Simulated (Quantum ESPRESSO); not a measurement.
# C: 7 runs along one coordinate

System: C (Fd-3m, 2 atoms in the cell).
Method: Kohn-Sham DFT of a periodic cell, PBEsol, PseudoDojo 0.4.1 SR PBEsol standard, no spin polarisation (Quantum ESPRESSO 7.5).

The 7 runs differ only in the geometry, by an even scaling of the cell at fixed fractional positions. The structure derives from an entry of the Crystallography Open Database.

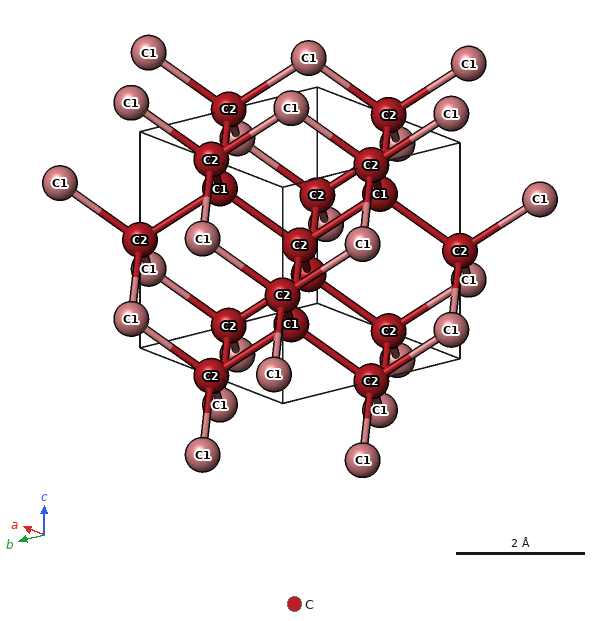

Figure 1. The structure of run 4 (ball-and-stick view of the cell 4 times as large as that of the calculation, set on its symmetry axes, seen at an oblique angle; neighbours outside the cell are drawn fainter; atoms are numbered from 1 in the order of the input).

## Input file of run 4
```
&CONTROL
  calculation = 'scf'
  prefix = 'pwscf'
  outdir = './tmp'
  pseudo_dir = './pseudo'
  tprnfor = .true.
  tstress = .true.
  disk_io = 'low'
/
&SYSTEM
  ibrav = 0
  A = 2.52206604
  nat = 2
  ntyp = 1
  ecutwfc = 82
  nbnd = 9
  occupations = 'smearing'
  smearing = 'fd'
  degauss = 0.00367493
/
&ELECTRONS
  conv_thr = 4d-10
  electron_maxstep = 120
  mixing_beta = 0.5
/
ATOMIC_SPECIES
C     12.0110 C.upf
CELL_PARAMETERS alat
   0.0000000000    0.7071067814    0.7071067814
   0.7071067814    0.0000000000    0.7071067814
   0.7071067814    0.7071067814    0.0000000000
ATOMIC_POSITIONS alat
C      1.0606601721    1.0606601721    1.0606601721
C      0.7071067814    0.7071067814    0.7071067814
K_POINTS automatic
13 13 13 0 0 0
```

## File bands.in of run 4
```
&CONTROL
  calculation = 'bands'
  prefix = 'pwscf'
  outdir = './tmp'
  pseudo_dir = './pseudo'
  disk_io = 'low'
  verbosity = 'high'
/
&SYSTEM
  ibrav = 0
  A = 2.52206604
  nat = 2
  ntyp = 1
  ecutwfc = 82
  nbnd = 9
  occupations = 'smearing'
  smearing = 'fd'
  degauss = 0.00367493
/
&ELECTRONS
  conv_thr = 1d-08
  electron_maxstep = 120
  mixing_beta = 0.5
  diago_full_acc = .true.
/
ATOMIC_SPECIES
C     12.0110 C.upf
CELL_PARAMETERS alat
   0.0000000000    0.7071067814    0.7071067814
   0.7071067814    0.0000000000    0.7071067814
   0.7071067814    0.7071067814    0.0000000000
ATOMIC_POSITIONS alat
C      1.0606601721    1.0606601721    1.0606601721
C      0.7071067814    0.7071067814    0.7071067814
K_POINTS crystal
60
 0.0000000000  0.0000000000  0.0000000000 1
 0.0625000000  0.0000000000  0.0625000000 1
 0.1250000000  0.0000000000  0.1250000000 1
 0.1875000000  0.0000000000  0.1875000000 1
 0.2500000000  0.0000000000  0.2500000000 1
 0.3125000000  0.0000000000  0.3125000000 1
 0.3750000000  0.0000000000  0.3750000000 1
 0.4375000000  0.0000000000  0.4375000000 1
 0.5000000000  0.0000000000  0.5000000000 1
 0.5000000000  0.0625000000  0.5625000000 1
 0.5000000000  0.1250000000  0.6250000000 1
 0.5000000000  0.1875000000  0.6875000000 1
 0.5000000000  0.2500000000  0.7500000000 1
 0.4375000000  0.3125000000  0.7500000000 1
 0.3750000000  0.3750000000  0.7500000000 1
 0.3375000000  0.3375000000  0.6750000000 1
 0.3000000000  0.3000000000  0.6000000000 1
 0.2625000000  0.2625000000  0.5250000000 1
 0.2250000000  0.2250000000  0.4500000000 1
 0.1875000000  0.1875000000  0.3750000000 1
 0.1500000000  0.1500000000  0.3000000000 1
 0.1125000000  0.1125000000  0.2250000000 1
 0.0750000000  0.0750000000  0.1500000000 1
 0.0375000000  0.0375000000  0.0750000000 1
 0.0000000000  0.0000000000  0.0000000000 1
 0.0625000000  0.0625000000  0.0625000000 1
 0.1250000000  0.1250000000  0.1250000000 1
 0.1875000000  0.1875000000  0.1875000000 1
 0.2500000000  0.2500000000  0.2500000000 1
 0.3125000000  0.3125000000  0.3125000000 1
 0.3750000000  0.3750000000  0.3750000000 1
 0.4375000000  0.4375000000  0.4375000000 1
 0.5000000000  0.5000000000  0.5000000000 1
 0.5250000000  0.4500000000  0.5250000000 1
 0.5500000000  0.4000000000  0.5500000000 1
 0.5750000000  0.3500000000  0.5750000000 1
 0.6000000000  0.3000000000  0.6000000000 1
 0.6250000000  0.2500000000  0.6250000000 1
 0.5833333333  0.2500000000  0.6666666667 1
 0.5416666667  0.2500000000  0.7083333333 1
 0.5000000000  0.2500000000  0.7500000000 1
 0.5000000000  0.2857142857  0.7142857143 1
 0.5000000000  0.3214285714  0.6785714286 1
 0.5000000000  0.3571428571  0.6428571429 1
 0.5000000000  0.3928571429  0.6071428571 1
 0.5000000000  0.4285714286  0.5714285714 1
 0.5000000000  0.4642857143  0.5357142857 1
 0.5000000000  0.5000000000  0.5000000000 1
 0.4821428571  0.4821428571  0.5357142857 1
 0.4642857143  0.4642857143  0.5714285714 1
 0.4464285714  0.4464285714  0.6071428571 1
 0.4285714286  0.4285714286  0.6428571429 1
 0.4107142857  0.4107142857  0.6785714286 1
 0.3928571429  0.3928571429  0.7142857143 1
 0.3750000000  0.3750000000  0.7500000000 1
 0.6250000000  0.2500000000  0.6250000000 1
 0.5937500000  0.1875000000  0.5937500000 1
 0.5625000000  0.1250000000  0.5625000000 1
 0.5312500000  0.0625000000  0.5312500000 1
 0.5000000000  0.0000000000  0.5000000000 1
```

Command:
```bash
OMP_NUM_THREADS=1 pw.x -in pw.in > pw.out
OMP_NUM_THREADS=1 pw.x -in bands.in > bands.out
```

Lattice vectors (Å) and fractional positions of run 4:
```
   0.000000    1.783370    1.783370
   1.783370    0.000000    1.783370
   1.783370    1.783370    0.000000
C   0.750000  0.750000  0.750000
C   0.500000  0.500000  0.500000
```

Run 6 has the same physical settings and fractional positions; its lattice vectors (Å) are:
```
   0.000000    1.806838    1.806838
   1.806838    0.000000    1.806838
   1.806838    1.806838    0.000000
```

## Results, with one run withheld

```csv
run,volume per atom (Å³),"free energy per atom, from the lowest run given (meV)",pressure (GPa),gap on the mesh (eV)
1,5.332,24.05,27.00,4.20
2,5.445,8.78,15.92,4.15
3,5.558,0.98,5.84,4.10
4,5.672,0.00,−3.34,4.05
5,5.785,5.23,−11.69,4.01
6,5.899,?,?,?
7,6.012,32.10,−26.21,3.92
```

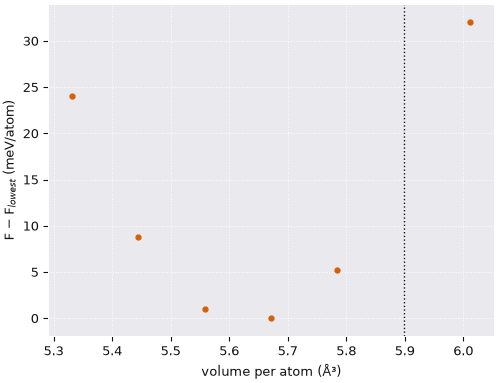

Figure 2. Free energy per atom of the runs given; the dotted line marks run 6.

Fit the runs given and predict run 6.

A cubic polynomial in V^(−2/3) (the Birch–Murnaghan form), fitted to the 6 runs given, misses them by at most 0.01 meV per atom. With x = V^(−2/3) − 0.31611 Å⁻², it reads F = −0.39131 + 67.482 x + 1.7838e+05 x² − 51367 x³ (meV per atom). At run 6 it gives 16.16 meV per atom, and the run itself gives 16.09. The slope of the fit gives a pressure −dF/dV of −19.12 GPa there, and the run prints −19.29 GPa. The two needn't agree exactly: the fit is approximate, and the printed stress is taken on a finite basis. The fit has its minimum at 5.632 Å³ per atom, where V d²F/dV² gives 450 GPa: the bulk modulus at this level, since symmetry fixes the shape and the positions. The gap on the mesh goes, without turning, from 4.20 eV in run 1 to 3.92 eV in run 7; run 6 has 3.96 eV. These are gaps of this functional on this mesh, which can miss the band edges; they aren't the measured gap.

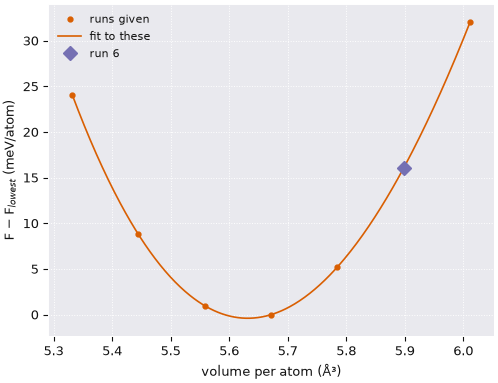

Figure 3. The fit and the withheld run.

## Some lines of the output (run 6)
```
[...]
     unit-cell volume          =      79.6131 (a.u.)^3
     number of k points=    84  Fermi-Dirac smearing, width (Ry)=  0.0037
     total energy              =     -24.01503916 Ry
     total energy              =     -24.01311110 Ry
     total energy              =     -24.01454526 Ry
     total energy              =     -24.01456708 Ry
     total energy              =     -24.01456865 Ry
     total energy              =     -24.01456853 Ry
     total energy              =     -24.01456851 Ry
     the Fermi energy is    14.5357 ev
!    total energy              =     -24.01456851 Ry
     The total energy is F=E-TS. E is the sum of the following terms:
     Computing stress (Cartesian axis) and pressure
          total   stress  (Ry/bohr**3)                   (kbar)     P=     -192.91
```

Wall times with 2 atoms in the input: PBEsol single point (6 runs), 6.8 to 9 s each; PBEsol band structure, 11 s. They ran on one thread of Intel Xeon Platinum 8488C (Sapphire Rapids). Each time covers all that its run computed. The hosts were shared with other jobs, which can slow a run.
